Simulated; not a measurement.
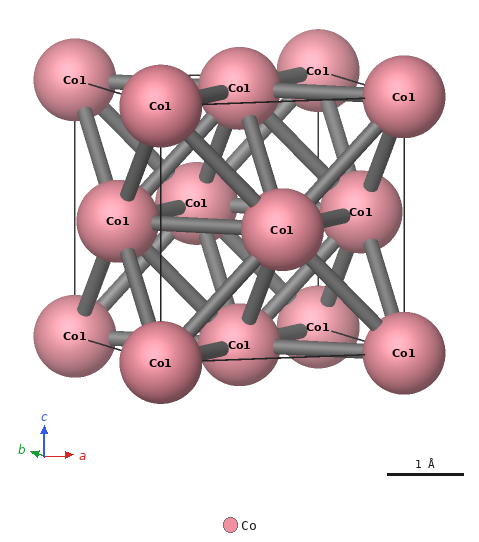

Fig. 1: The structure (ball-and-stick view of the cell 4 times as large as that of the calculation, set on its symmetry axes, seen slightly off an axis; atoms are numbered from 1 in the order of the input).

# Two runs on Co

System: Co (1 atom in the cell).
Method of run 1: DFT, PBE, plane waves, PAW, Ueff = 5 eV on Co d, spin-polarised.

The structure was made by swapping elements on the sites of another compound; it need not be a known phase. Text and figures count atoms from 1; the logs count them from 0 in places.

Input, run 1:
```yaml
crystal:
  lattice:
    - [0.0, 1.7050924608, 1.7050924608]
    - [1.7050924608, 0.0, 1.7050924608]
    - [1.7050924608, 1.7050924608, 0.0]
  atoms:
    - { symbol: Co, position: [0.0, 0.0, 0.0], spin: 1.92 }
basis:
  ecutwfc: 420
kpoints:
  mp_grid: { grid: [20, 20, 20] }
hamiltonian:
  xc: pbe
  hubbard: { sites: [{ species: Co, l: d, u_eff: 5.0 }], double_counting: fll }
scf:
  occupations: { method: gaussian, width: 0.1 }
output:
  forces: true
  eigenvalues: true
  stress: true
magnetization:
  spin_polarized: true
```

Launched with:
```bash
dft run input.yaml --threads 1 --pin off --max-ram 1331MiB --backend cpu --events-out ev --progress --plain --runs-dir out
```

Hardware: 1 thread of an Arm (aarch64) CPU, shared host.

Output, shortened to warnings, some set-up lines, iterations and results (run 1):
```
Basis set: ecut = 420 eV, 181 PW (Γ), exchange–correlation on 36×36×36 points (8 copies of the dense FFT grid, shifted against one another)
Symmetry: 48 space group operations
k-points: 256 of 8000
Initial density: superposition of atomic densities (chi_scale 0.1, normalization cell)
[...]
SCF iter   1: F=—  HF=-5122.365232 eV  |F-HF|=—  |Δ(HF+E_count)|=         —  Δρ=6.96e-2 (↑3.94e-2 ↓6.96e-2)  dr2=5.40e-2  dr2_m=2.66e-1  M=1.831 μB ∫|m|=1.904 μB  β_m=1.00  …
SCF iter   2: F=—  HF=-5122.470450 eV  |F-HF|=—  |Δ(HF+E_count)|=   1.05e-1  Δρ=1.07e-2 (↑1.02e-2 ↓1.07e-2)  dr2=5.10e-3  dr2_m=6.07e-3  M=1.787 μB ∫|m|=1.954 μB  β_m=1.00  …
SCF iter   3: F=—  HF=-5122.585418 eV  |F-HF|=—  |Δ(HF+E_count)|=   1.15e-1  Δρ=9.86e-3 (↑5.40e-3 ↓9.86e-3)  dr2=4.28e-3  dr2_m=1.23e-3  M=1.785 μB ∫|m|=1.974 μB  β_m=1.00  …
SCF iter   4: F=—  HF=-5122.667715 eV  |F-HF|=—  |Δ(HF+E_count)|=   8.23e-2  Δρ=1.00e-2 (↑4.05e-3 ↓1.00e-2)  dr2=3.28e-3  dr2_m=9.52e-4  M=1.789 μB ∫|m|=1.981 μB  β_m=1.00  …
SCF iter   5: F=—  HF=-5122.737172 eV  |F-HF|=—  |Δ(HF+E_count)|=   6.95e-2  Δρ=7.45e-3 (↑2.00e-3 ↓7.45e-3)  dr2=1.50e-3  dr2_m=1.37e-3  M=1.792 μB ∫|m|=1.984 μB  β_m=1.00  …
[... 8 lines ...]
SCF iter  14: F=-5123.088629 eV  HF=-5123.088629 eV  |F-HF|=1.03e-8  |Δ(HF+E_count)|=   4.59e-7  Δρ=9.61e-6 (↑7.21e-6 ↓9.61e-6)  dr2=3.46e-9  dr2_m=4.51e-9  M=1.664 μB …
SCF 1 converged in 14 iterations: F = -5123.088629 eV  dr2 = 3.46e-9
SCF iter   1: F=—  HF=-5123.088629 eV  |F-HF|=—  |Δ(HF+E_count)|=         —  Δρ=9.61e-6 (↑7.21e-6 ↓9.61e-6)  dr2=3.47e-9  dr2_m=4.51e-9  M=1.664 μB ∫|m|=1.871 μB  …
SCF iter   2: F=-5123.088629 eV  HF=-5123.088629 eV  |F-HF|=2.15e-8  |Δ(HF+E_count)|=   2.20e-8  Δρ=1.37e-5 (↑1.37e-5 ↓7.59e-6)  dr2=2.22e-8  dr2_m=1.06e-9  M=1.664 μB …
SCF 2 converged in 2 iterations: F = -5123.088629 eV  dr2 = 2.22e-8
SCF converged after 14 iterations
Magnetization: 1.6637 μB (9.3318 up, 7.6682 down)
Absolute magnetization: 1.8724 μB (∫|ρ↑−ρ↓|, with the PAW one-centre terms)
Spin contamination: 0.0834 ħ² per cell (⟨S²⟩ above its minimum at these occupations)
Per-site moments (μB) at R_I (Å): [(1.7558148978433177, 0.9946880143049335)]
Free energy (F): -5123.088629 eV
Harris-Foulkes:  -5123.088629 eV  (|F-HF|=1.03e-8)
Internal energy: -5123.085323 eV  (E = F + TS)
E sigma→0 (E₀):  -5123.086976 eV
Entropy (-TS):   -0.003306 eV (-3.306 meV/atom)
Fermi energy:    20.386402 eV
--- Per-component energies (eV) ---
  E_band       = -216.580540
  E_kinetic    = 456.878405
  E_local      = -2715.576162  (includes V_loc(G=0)·N_el)
  E_nonlocal   = 460.787579
  E_hartree    = 1149.136614
  E_xc         = -159.557179
  E_vxc        = -205.942279  (∫ρ·V_xc dr)
  E_hubbard    = 2.467652  (on-site DFT+U / exact-exchange correction)
  E_vhub       = -14.749700  (the Hubbard potential's part of the band-sum identity)
  E_paw        = -1519.735905  (= ΣΔE_a)
  E_vpaw       = -496.255507  (= ΣTr[D̂ρ^β])
  E_aug_tail   = 0.000128  (compensation charges beyond the density's cutoff)
  E_ewald      = -2797.486455
  E_smearing   = -0.003306  (= −TS)
  E_closure    = -0.000000  (closes the sum)
  Σ components = -5123.088629   (vs F -5123.088629, Δ=0.00e0)
--- Forces (eV/Å), atoms counted from 1 ---
  atom   1  Co    -0.00000000     0.00000000    -0.00000000
  max |Σ_I F_I| component: 1.19e-31 eV/Å
--- Stress (GPa, compression-positive) ---
       42.445955      -0.000000       0.000000
        0.000000      42.445955      -0.000000
        0.000000       0.000000      42.445955
  P = ⅓ Tr σ = 42.4460 GPa (424.460 kbar)
Occupation matrices written to [file]
```

The input of run 2 differs as follows (lines with − go, lines with + come):
```diff
-  hubbard: { sites: [{ species: Co, l: d, u_eff: 5.0 }], double_counting: fll }
+  populations: true
```

How does run 2 compare with run 1?

The total energies belong to different models, so their difference says nothing on which is more stable or more accurate. The net moment of the cell goes from 1.66 to 1.60 μB. The pressure goes from 42.45 to 25.98 GPa.

Output, shortened to warnings, some set-up lines, iterations and results (run 2):
```
Basis set: ecut = 420 eV, 181 PW (Γ), exchange–correlation on 36×36×36 points (8 copies of the dense FFT grid, shifted against one another)
Symmetry: 48 space group operations
k-points: 256 of 8000
Initial density: superposition of atomic densities (chi_scale 0.1, normalization cell)
[...]
SCF iter   1: F=—  HF=-5125.745645 eV  |F-HF|=—  |Δ(HF+E_count)|=         —  Δρ=9.73e-2 (↑8.22e-2 ↓9.73e-2)  dr2=1.77e0  dr2_m=2.56e-2  M=1.646 μB ∫|m|=1.700 μB  β_m=0.30  …
SCF iter   2: F=—  HF=-5125.086366 eV  |F-HF|=—  |Δ(HF+E_count)|=   6.59e-1  Δρ=4.69e-2 (↑4.69e-2 ↓1.66e-2)  dr2=1.38e-1  dr2_m=3.56e-2  M=1.675 μB ∫|m|=1.749 μB  β_m=0.27  …
SCF iter   3: F=—  HF=-5125.394712 eV  |F-HF|=—  |Δ(HF+E_count)|=   3.08e-1  Δρ=2.26e-2 (↑2.26e-2 ↓1.09e-2)  dr2=1.31e-2  dr2_m=1.99e-2  M=1.666 μB ∫|m|=1.745 μB  β_m=0.59  …
SCF iter   4: F=—  HF=-5125.996749 eV  |F-HF|=—  |Δ(HF+E_count)|=   6.02e-1  Δρ=1.39e-2 (↑1.31e-2 ↓1.39e-2)  dr2=4.10e-2  dr2_m=1.10e-3  M=1.621 μB ∫|m|=1.731 μB  β_m=0.77  …
SCF iter   5: F=—  HF=-5126.054621 eV  |F-HF|=—  |Δ(HF+E_count)|=   5.79e-2  Δρ=1.07e-2 (↑1.07e-2 ↓8.35e-3)  dr2=2.06e-2  dr2_m=2.33e-4  M=1.609 μB ∫|m|=1.727 μB  β_m=0.89  …
SCF iter   6: F=—  HF=-5126.066141 eV  |F-HF|=—  |Δ(HF+E_count)|=   1.15e-2  Δρ=2.39e-3 (↑2.39e-3 ↓9.64e-4)  dr2=1.22e-4  dr2_m=2.48e-4  M=1.602 μB ∫|m|=1.726 μB  β_m=0.94  …
SCF iter   7: F=—  HF=-5126.066117 eV  |F-HF|=—  |Δ(HF+E_count)|=   2.41e-5  Δρ=8.23e-4 (↑8.23e-4 ↓6.92e-4)  dr2=1.12e-6  dr2_m=5.21e-5  M=1.602 μB ∫|m|=1.726 μB  β_m=0.97  …
SCF iter   8: F=—  HF=-5126.066116 eV  |F-HF|=—  |Δ(HF+E_count)|=   1.40e-6  Δρ=1.76e-4 (↑1.63e-4 ↓1.76e-4)  dr2=4.86e-6  dr2_m=1.65e-8  M=1.603 μB ∫|m|=1.727 μB  β_m=0.88  …
SCF iter   9: F=—  HF=-5126.066116 eV  |F-HF|=—  |Δ(HF+E_count)|=   4.81e-7  Δρ=2.88e-5 (↑2.88e-5 ↓2.15e-5)  dr2=8.75e-8  dr2_m=1.98e-9  M=1.603 μB ∫|m|=1.727 μB  β_m=0.94  …
SCF iter  10: F=-5126.066115 eV  HF=-5126.066115 eV  |F-HF|=3.57e-10  |Δ(HF+E_count)|=   1.33e-8  Δρ=2.18e-6 (↑1.14e-6 ↓2.18e-6)  dr2=6.70e-10  dr2_m=5.04e-11  M=1.603 μB …
SCF 1 converged in 10 iterations: F = -5126.066115 eV  dr2 = 6.70e-10
SCF converged after 10 iterations
Magnetization: 1.6026 μB (9.3013 up, 7.6987 down)
Absolute magnetization: 1.7272 μB (∫|ρ↑−ρ↓|, with the PAW one-centre terms)
Spin contamination: 0.0212 ħ² per cell (⟨S²⟩ above its minimum at these occupations)
Per-site moments (μB) at R_I (Å): [(1.660043694657732, 0.9946880143049335)]
Free energy (F): -5126.066115 eV
Harris-Foulkes:  -5126.066115 eV  (|F-HF|=3.57e-10)
Internal energy: -5126.060770 eV  (E = F + TS)
E sigma→0 (E₀):  -5126.063443 eV
Entropy (-TS):   -0.005346 eV (-5.346 meV/atom)
Fermi energy:    20.894859 eV
--- Per-component energies (eV) ---
  E_band       = -210.173002
  E_kinetic    = 456.669652
  E_local      = -2702.508148  (includes V_loc(G=0)·N_el)
  E_nonlocal   = 454.133985
  E_hartree    = 1138.782617
  E_xc         = -160.086747
  E_vxc        = -206.663773  (∫ρ·V_xc dr)
  E_paw        = -1515.565800  (= ΣΔE_a)
  E_vpaw       = -489.371796  (= ΣTr[D̂ρ^β])
  E_aug_tail   = 0.000126  (compensation charges beyond the density's cutoff)
  E_ewald      = -2797.486455
  E_smearing   = -0.005346  (= −TS)
  E_closure    = -0.000000  (closes the sum)
  Σ components = -5126.066115   (vs F -5126.066115, Δ=0.00e0)
--- Forces (eV/Å), atoms counted from 1 ---
  atom   1  Co    -0.00000000     0.00000000     0.00000000
  max |Σ_I F_I| component: 1.19e-31 eV/Å
--- Stress (GPa, compression-positive) ---
       25.982741      -0.000000       0.000000
       -0.000000      25.982741       0.000000
       -0.000000       0.000000      25.982741
  P = ⅓ Tr σ = 25.9827 GPa (259.827 kbar)
--- Löwdin populations: 1 site ---
  site symbol       q [e]    m [muB]
     0     Co     16.7805     1.6581
  spilling = 0.012911 (of n_electrons = 17.000000)
```

The two runs side by side:

| quantity | run 1 | run 2 |
| --- | --- | --- |
| outcome | converged | converged |
| free energy per atom (eV) | −5123.0886 | −5126.0661 |
| energy per atom, smearing taken to zero (eV) | −5123.0870 | −5126.0634 |
| gap on the mesh (eV) | 0.00 | 0.00 |
| net moment of the cell (μB) | 1.66 | 1.60 |
| absolute moment of the cell (μB) | 1.87 | 1.73 |
| pressure (GPa) | 42.45 | 25.98 |
| largest force (eV/Å) | 0.000 | 0.000 |
| irreducible k-points | 256 | 256 |
| plane waves at Γ | 181 | 181 |
| SCF iterations | – | 10 |
| wall time (shared host) | 31 s | 10 s |

For run 1: Warnings: the search outside the symmetry group is no proof of a minimum. The cell is under a pressure of 42 GPa at this level, so it is not at its volume of zero pressure. For run 2: The cell is under a pressure of 26 GPa at this level, so it is not at its volume of zero pressure.
